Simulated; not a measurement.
System: zincblende InP, space group F-43m (No. 216), 2 atoms in the primitive cell.

```cif
data_structure
_symmetry_space_group_name_H-M 'F-43m'
_symmetry_Int_Tables_number 216
_cell_length_a 5.8610
_cell_length_b 5.8610
_cell_length_c 5.8610
_cell_angle_alpha 90.000
_cell_angle_beta 90.000
_cell_angle_gamma 90.000
_cell_volume 201.33
loop_
_atom_site_label
_atom_site_type_symbol
_atom_site_symmetry_multiplicity
_atom_site_Wyckoff_symbol
_atom_site_fract_x
_atom_site_fract_y
_atom_site_fract_z
_atom_site_occupancy
In1 In 4 a 0.00000 0.00000 0.00000 1
P1 P 4 c 0.25000 0.25000 0.25000 1
```

Level of theory: RPBE, built-in PAW, no spin polarisation, no spin-orbit coupling, 8×8×8 k mesh, 420 eV cutoff.

What does the calculation give for the electronic structure? The path is Γ–X–W–K–Γ–L–U–W–L–K|U–X.

The material is gapped. The gap along this path is 0.85 eV and direct: both edges lie at Γ. Three bands meet at the valence-band top at Γ: it is triply degenerate (spin aside). The top valence band spans 2.9 eV and the lowest conduction band 3.5 eV. The direct gaps are 4.19 eV at X, 7.26 eV at W and 0.85 eV at Γ.

Spin-orbit coupling is left out, which matters for In. The PAW data sets were made with another functional. LDA, GGA and most meta-GGA functionals understate gaps. The cell is at 5 GPa in this functional.

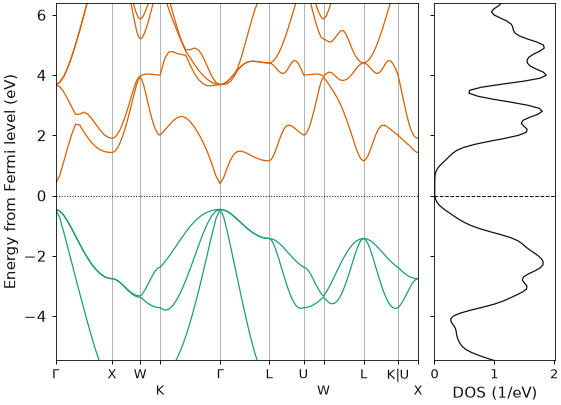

Band structure and density of states. Energies are counted from the Fermi level. The DOS curve is built from the levels of the k mesh with Gaussians 0.55 eV wide, which also blur the band edges; ripples of that width can come from the mesh.

Cost: the RPBE band structure behind this (2 atoms in its input) took 3.4 s of wall time on 2 threads of Arm Neoverse V2, with a peak memory of 0.31 GiB. The command was `dft run input.yaml --threads 2 --pin off --max-ram 5632MiB --backend cpu --events-out ev --progress --plain --runs-dir out`. The host was shared, so the time is rough. The program was a development build.
